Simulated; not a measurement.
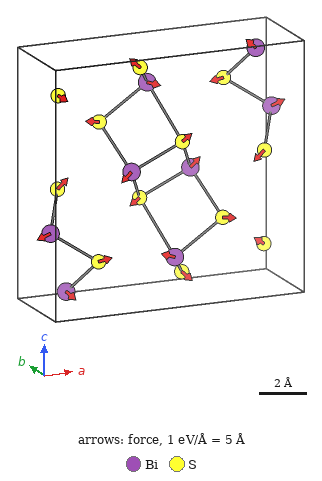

Starting geometry of a crystal of Bi2S3 (built on the database_62 type) with the computed forces as red arrows. Style: ball-and-stick. Shown: the cell of the calculation, slightly off an axis.

Case: structure listed in a database for this formula (Pnma, No. 62).

These are results of DFT PBE, scalar-relativistic, plane waves, PAW, not measurements. Settings: plane-wave cutoff 420 eV; k-point mesh 4 × 8 × 4; occupations gaussian; smearing width 0.02 eV; no spin polarisation; cell and atoms relaxed; force threshold 0.01 eV/Å; at most 80 steps.

What follows when this structure is relaxed?

It isn't relaxed: the largest force vector, on S atoms, is 0.14 eV/Å. Measured relative to the changing cell, the final displacements run against the starting forces (cosine between the two patterns −0.34). The largest moves relative to the cell, 0.040 Å, are those of Bi atoms. Largest moves by element: Bi 0.040 Å, S 0.029 Å. The volume changes by +2.9 %, with a 11.594 → 11.838 Å (+2.1 %), b 3.998 → 4.020 Å (+0.5 %), c 11.161 → 11.189 Å (+0.3 %). Some distances before and after: Bi–S 2.969 → 2.992 Å, Bi–S 3.033 → 3.054 Å, Bi–S 2.676 → 2.694 Å, Bi–S 3.072 → 3.090 Å. The space group stays Pnma (No. 62). After 4 accepted moves (7 points after the start) the energy has fallen by 2.4 meV per atom. The largest force component goes from 0.13 to 0.0046 eV/Å. Pressure: 1.29 GPa at the start and −0.01 GPa at the end. The line search rejected the trial steps at points 1, 5 of the run, counted from 0. The SCF was repeated once at an unchanged geometry on a basis and grid sized afresh for the cell, which shifted the energy by 0.1 meV per atom at most. The run took 8.9 min on 4 threads of Arm Neoverse V1 (shared host), peak memory 2.8 GiB.
